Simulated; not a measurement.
Run report: Zr$_{2}$O, single-point calculation

Zr$_{2}$O (P6₃/mmc, 6 atoms in the cell), computed with DFT PBEsol, scalar-relativistic, plane waves, PAW, no spin polarisation.

The structure was made by swapping elements on the sites of another compound; it need not be a known phase. It belongs to a series of runs on one base structure; here: Hf -> Zr, S -> O on all its sites. Figures and captions count atoms from 1; the log counts them from 0 in places.

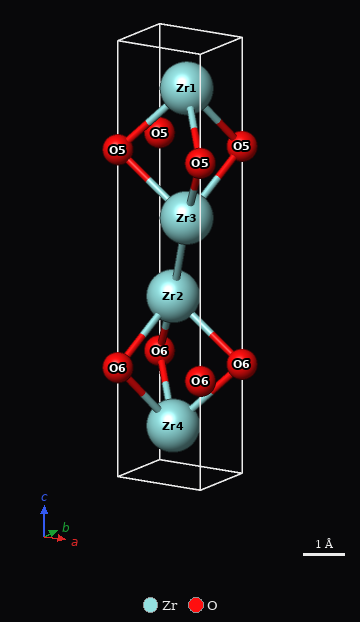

The structure as given in the input (ball-and-stick view of the cell of the calculation, seen slightly off an axis; atoms are numbered from 1 in the order of the input). An atom can appear more than once, as a periodic image.

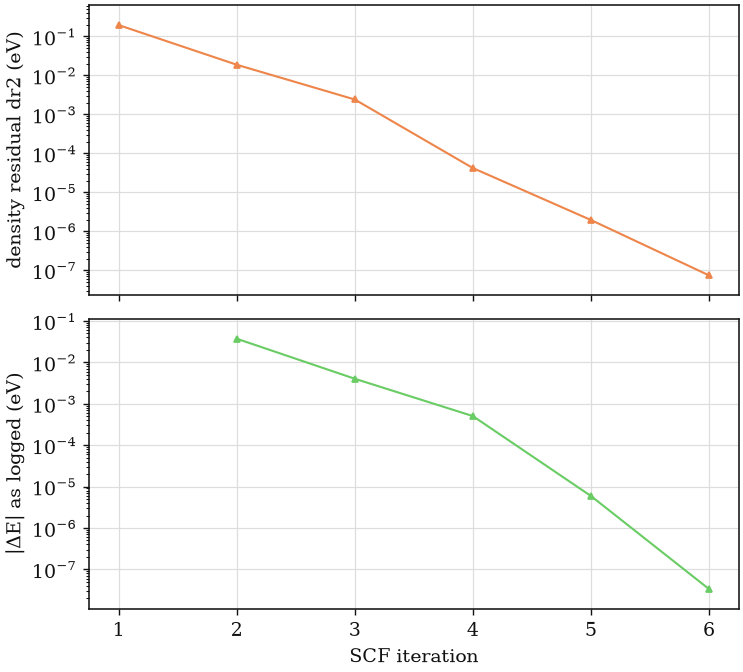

Convergence of the self-consistent field: density residual dr2 and size of the energy change against the SCF iteration. The residual falls at every step.

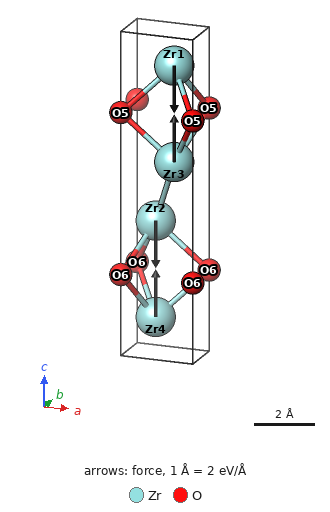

Forces on the atoms as black arrows (ball-and-stick view of the cell of the calculation, seen slightly off an axis; atoms are numbered from 1 in the order of the input). The largest act on all 4 Zr atoms (3.24 eV/Å). The geometry is not a stationary point of this energy.

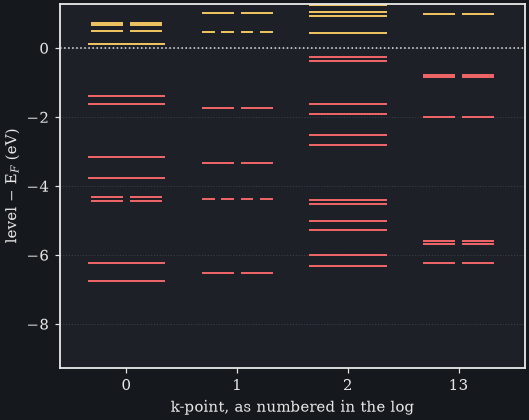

Kohn–Sham levels near the Fermi level (dotted) at the few k-points that the log prints; levels within 0.02 eV of each other stand side by side. The system is metallic on the full mesh.

The input that produced these results follows, with the program's output.

The input:
```yaml
crystal:
  lattice:
    - [3.1480335583, 0.0, 0.0]
    - [-1.5740167792, 2.7262770335, 0.0]
    - [0.0, 0.0, 10.9723787554]
  atoms:
    - { symbol: Zr, position: [0.6666666667, 0.3333333333, 0.8986176343] }
    - { symbol: Zr, position: [0.3333333333, 0.6666666667, 0.3986176343] }
    - { symbol: Zr, position: [0.6666666667, 0.3333333333, 0.6013823657] }
    - { symbol: Zr, position: [0.3333333333, 0.6666666667, 0.1013823657] }
    - { symbol: O, position: [0.0, 0.0, 0.75] }
    - { symbol: O, position: [0.0, 0.0, 0.25] }
basis:
  ecutwfc: 420
kpoints:
  mp_grid: { grid: [6, 6, 2] }
hamiltonian:
  xc: pbesol
scf:
  occupations: { method: gaussian, width: 0.1 }
output:
  forces: true
  stress: true
  eigenvalues: true
```

Launch command:
```bash
dft run input.yaml --threads 1 --pin off --max-ram 2560MiB --backend cpu --events-out ev --progress --plain --runs-dir out
```

Output:
```
Engine: dft, x86_64-unknown-linux-gnu
Pseudopotentials: kind: paw
Pseudopotential: Zr, paw, valence charge 12, recommended cutoff 420 eV (normal), Zr.paw
Pseudopotential: O, paw, valence charge 6, recommended cutoff 420 eV (normal), O.paw
Functional definition: PBEsol
  exchange = pbesol_x
  correlation = pbesol_c
Crystal: 6 atoms, lattice volume = 94.169 Å³
Basis set: ecut = 420 eV, 1801 PW (Γ), exchange–correlation on 48×48×150 points (8 copies of the dense FFT grid, shifted against one another)
Bands: 36, of which v1, the nominal top of the filled ones, is band 30 counted from 1 (29 counted from 0)
Symmetry: 24 space group operations
Space group: P63/mmc (ITA 194), of the structure as read, at distance tolerance 4.5e-5 Å
k-points: 14 of 72
Non-local potential: Zr, projectors of the file, l = 0: 3, l = 1: 2, l = 2: 2, l = 3: 2
Non-local potential: O, projectors of the file, l = 0: 2, l = 1: 2, l = 2: 1
PAW form: soft (Blöchl's): semilocal exchange-correlation on the pseudo side does not see the compensation charge
PAW frozen core: Zr, regenerated for the run's functional, and the local potential with it (the file was generated under x = pbe(κ = 0.804, μ = 0.2195149727645171), c = pbe(β = 0.06672455060314922))
PAW frozen core: O, regenerated for the run's functional, and the local potential with it (the file was generated under x = pbe(κ = 0.804, μ = 0.2195149727645171), c = pbe(β = 0.06672455060314922))
PAW one-centre angular grid: Zr, 590 points (default); XC on 64 Gauss nodes
PAW one-centre angular grid: O, 110 points (default); XC on 64 Gauss nodes
Initial density: superposition of atomic densities (neutral atoms: chi_scale 0, normalization atom), corrected by the library's trained network
Initial wavefunctions: pseudopotential atomic-orbital guess
Functional: x = pbesol(κ = 0.804, μ = 0.12345679012345678), c = pbesol(β = 0.046)
SCF iter   1: F=—  HF=-17640.269387 eV  |F-HF|=—  |Δ(HF+E_count)|=         —  Δρ=1.33e-2  dr2=1.96e-1  ethr=1.77e-3  ⟨swp⟩=4.4  Hψ=1909  notcnv=0
preconditioner: auto → Resta (q_TF=auto, 2.531 Å⁻¹)  ε∞=3.7  [insulator: Δε(μ)=0.194 eV  Ē_g=16.874 eV  σ=0.100 eV  W_gap=0.79  n_scr=26 (ndim 8)  ℏωp=27.6 eV  f_vac=0.000  D(μ)=0.72/eV (n_scr^D=4)  ε∞_Penn≈3.7]
SCF iter   2: F=—  HF=-17640.232027 eV  |F-HF|=—  |Δ(HF+E_count)|=   3.74e-2  Δρ=4.30e-3  dr2=1.88e-2  ethr=3.27e-4  ⟨swp⟩=2.0  Hψ=793  notcnv=0  defer=16
SCF iter   3: F=—  HF=-17640.227997 eV  |F-HF|=—  |Δ(HF+E_count)|=   4.03e-3  Δρ=1.60e-3  dr2=2.41e-3  ethr=3.13e-5  ⟨swp⟩=2.0  Hψ=590  notcnv=0  defer=16
SCF iter   4: F=—  HF=-17640.227492 eV  |F-HF|=—  |Δ(HF+E_count)|=   5.05e-4  Δρ=2.23e-4  dr2=4.20e-5  ethr=4.02e-6  ⟨swp⟩=2.2  Hψ=694  notcnv=0  defer=16
SCF iter   5: F=—  HF=-17640.227486 eV  |F-HF|=—  |Δ(HF+E_count)|=   5.92e-6  Δρ=4.94e-5  dr2=1.95e-6  ethr=7.00e-8  ⟨swp⟩=2.3  Hψ=771  notcnv=0  defer=16
SCF iter   6: F=-17640.227486 eV  HF=-17640.227486 eV  |F-HF|=1.80e-9  |Δ(HF+E_count)|=   3.34e-8  Δρ=8.22e-6  dr2=7.40e-8  ethr=1.67e-10  ⟨swp⟩=7.6  Hψ=2288  notcnv=0
SCF 1 converged in 6 iterations: F = -17640.227486 eV  dr2 = 7.40e-8
  greatest PAW one-centre occupation: 0.997 electrons in one spin orbital (limit 2), on the Zr atom at site 3 (counted from 0), in its partial waves of l = 0
SCF converged after 6 iterations
Free energy (F): -17640.227486 eV
Harris-Foulkes:  -17640.227486 eV  (|F-HF|=1.80e-9)
Internal energy: -17640.223887 eV  (E = F + TS)
E sigma→0 (E₀):  -17640.225687 eV
Entropy (-TS):   -0.003600 eV (-0.600 meV/atom)
Fermi energy:    15.560509 eV
--- Per-component energies (eV) ---
  E_band       = -262.189531
  E_kinetic    = 1689.670959
  E_local      = -2751.198728  (includes V_loc(G=0)·N_el)
  E_nonlocal   = 422.764875
  E_hartree    = 864.029903
  E_xc         = -792.092040
  E_vxc        = -954.405462  (∫ρ·V_xc dr)
  E_paw        = -11904.484145  (= ΣΔE_a)
  E_vpaw       = -397.080512  (= ΣTr[D̂ρ^β])
  E_aug_tail   = 0.004877  (compensation charges beyond the density's cutoff)
  E_ewald      = -5169.653045
  E_core_change = 0.733458  (= ΣΔE_core)
  E_smearing   = -0.003600  (= −TS)
  E_closure    = -0.000000  (closes the sum)
  Σ components = -17640.227486   (vs F -17640.227486, Δ=0.00e0)
--- Forces (eV/Å), atoms counted from 1 ---
  atom   1  Zr     0.00000000    -0.00000000    -3.23519834
  atom   2  Zr     0.00000000    -0.00000000    -3.23519834
  atom   3  Zr     0.00000000    -0.00000000     3.23519834
  atom   4  Zr     0.00000000    -0.00000000     3.23519834
  atom   5  O     -0.00000000     0.00000000     0.00000000
  atom   6  O      0.00000000     0.00000000     0.00000000
  max |Σ_I F_I| component: 1.30e-16 eV/Å
--- Stress (GPa, compression-positive) ---
        4.409012       0.000000       0.000000
        0.000000       4.409012       0.000000
        0.000000       0.000000       2.812338
  P = ⅓ Tr σ = 3.8768 GPa (38.768 kbar)
--- Band table (eV; the first three rows and the last of 14) ---
  k-point 0: bands = ["-33.3602", "-33.3375", "-33.1194", "-33.0952", "-12.2116", "-11.8661", "-11.2193", "-10.9475", "-10.9475", "-10.9250", "-10.9250", "-10.8015", "-10.7385", "-10.7385", "-10.7148", "-10.7148", "-3.7182", "-3.6123", "8.7986", "9.3192", "11.1200", "11.1200", "11.2326", "11.2326", "11.7896", "12.3951", "13.9279", "14.1529", "15.6852", "16.0509", "16.0509", "16.2123", "16.2123", "16.2704", "16.2704", "17.3047"]
  k-point 1: bands = ["-33.3494", "-33.3494", "-33.1067", "-33.1067", "-12.0720", "-12.0720", "-10.9776", "-10.9776", "-10.9369", "-10.9369", "-10.9369", "-10.9369", "-10.7260", "-10.7260", "-10.7260", "-10.7260", "-3.6650", "-3.6650", "9.0254", "9.0254", "11.1753", "11.1753", "11.1753", "11.1753", "12.2152", "12.2152", "13.8072", "13.8072", "16.0123", "16.0123", "16.0123", "16.0123", "16.5814", "16.5814", "16.8868", "16.8868"]
  k-point 2: bands = ["-33.3161", "-33.2939", "-33.1030", "-33.0797", "-12.1108", "-11.8092", "-11.4329", "-11.2404", "-11.0256", "-11.0227", "-10.9986", "-10.9319", "-10.9205", "-10.7711", "-10.7454", "-10.7385", "-3.6225", "-3.5773", "9.2490", "9.5425", "10.2686", "10.5540", "11.0313", "11.1490", "12.7393", "13.0456", "13.6495", "13.9272", "15.1932", "15.2898", "15.9980", "16.4826", "16.5898", "16.8025", "16.8759", "16.9736"]
  k-point 13: bands = ["-33.1022", "-33.1022", "-33.0818", "-33.0818", "-11.7953", "-11.7953", "-11.7318", "-11.7318", "-11.7276", "-11.7276", "-11.2860", "-11.2860", "-11.0606", "-11.0606", "-10.9314", "-10.9314", "-3.4109", "-3.4109", "9.3126", "9.3126", "9.8649", "9.8649", "9.9556", "9.9556", "13.5448", "13.5448", "14.7042", "14.7042", "14.7730", "14.7730", "16.5484", "16.5484", "17.5511", "17.5511", "17.6776", "17.6776"]
```

Summary:

```tsv
quantity	value
outcome	converged
space group (tolerance 0.01 Å)	P6₃/mmc (194)
electrons treated	60
free energy	−17640.2275 eV
Fermi energy	15.561 eV
gap on the k-point mesh	none (metallic)
pressure	3.88 GPa
largest force (length of the vector)	3.235 eV/Å
hardware	1 thread of Intel Xeon @ 2.50GHz (Skylake/Cascade Lake), 192 GiB of memory available, shared host
wall time	4.4 s
peak memory	0.41 GiB
```
